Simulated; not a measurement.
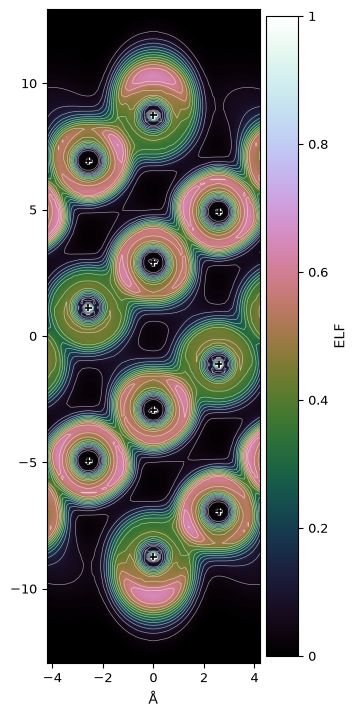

The ELF on a plane through atoms (crosses mark nuclei in the plane).

Level of theory: DFT PBE, scalar-relativistic, plane waves, PAW.

Candidates:
A. Ta2C, a = 3.12 Å, b = 3.12 Å, c = 4.96 Å, α = 90.00°, β = 90.00°, γ = 120.00°. Space group P-3m1.
B. WO3 (slab), a = 4.01 Å, b = 5.34 Å, c = 24.35 Å, α = 90.00°, β = 90.00°, γ = 90.00°. 
C. Bi2Te3 (slab), a = 4.47 Å, b = 4.47 Å, c = 32.47 Å, α = 90.00°, β = 90.00°, γ = 120.00°. Not relaxed (largest force component 0.3 eV/Å).

Q: Which candidate gave the map?

A: Candidate C: Bi2Te3 on the (110) plane of the calculation cell, a cut from vacuum to vacuum, which holds Bi and Te. Bi–Te (3.14 Å): the ELF peaks at about 0.65 between the atoms.

Cost: 3 timed runs behind this (PBE single point; inputs of 3 to 16 atoms) needed 3.7 s to 2.4 min of wall time each, on 4 to 8 threads of Arm Neoverse V1 or Arm Neoverse V2. The hosts were shared, so the times are rough. The program was a development build.
